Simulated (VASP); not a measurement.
SrSi₃Au (space group I4mm, No. 107). Coordinates: coordinates from a relaxation with VASP Kohn-Sham DFT of a periodic cell, RPBE, VASP PAW PBE potentials, recommended (VASP).

```
Au Sr Si
1.0
     4.46444    0.00000    0.00000
     0.00000    4.46444    0.00000
     0.00000    0.00000   10.12165
Au Sr Si
2 2 6
Direct
  0.50000 0.50000 0.13214
  0.00000 0.00000 0.63214
  0.50000 0.50000 0.49952
  0.00000 0.00000 0.99952
  0.00000 0.50000 0.25606
  0.50000 0.00000 0.25606
  0.00000 0.00000 0.37872
  0.50000 0.00000 0.75606
  0.00000 0.50000 0.75606
  0.50000 0.50000 0.87872
```

Bonds are taken as Au–Si below 2.9 Å and Si–Si below 2.9 Å; Sr is left out of the net, as the electropositive filling of the structure; no other contact counts. Simplification: prune 0- and 1-connected atoms, fold 2-connected ones into links.

What net does this leave?

The result is a binodal (4,5)-connected, three-periodic net: Si(4b) is a 4-connected node; Au and Si(2a) are 5-connected nodes, in the ratio 1:1. It is the tcs net, known from the Cr-Si framework of the ThCr2Si2 type with its Si-Si bonds. It is a single net, without interpenetration.

```json
{"node": "Si(4b)", "links": "4", "point symbol": "4⁴·6²", "coordination sequence": "4 12 26 40 64 98 120 160"}
{"node": "Au and Si(2a)", "links": "5", "point symbol": "4⁴·6⁶", "coordination sequence": "5 12 24 44 65 90 129 164"}
```

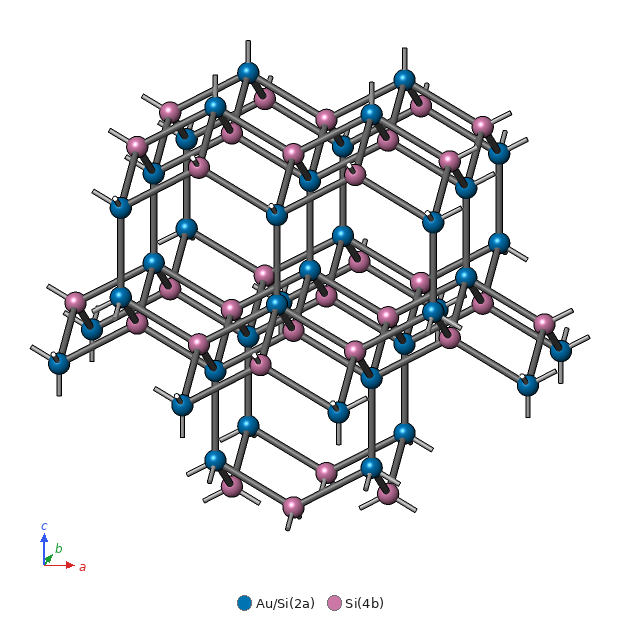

Nodes are coloured by topological kind. Edges to nodes outside the piece are drawn as stubs.

Timing: the RPBE cell relaxation behind this (5 atoms in its input) took 22 min (wall time) on one MPI rank of Intel Xeon Platinum 8259CL (Skylake/Cascade Lake). The command was `mpirun -np 1 vasp_std > vasp.out`. The host was shared, so the time is rough.
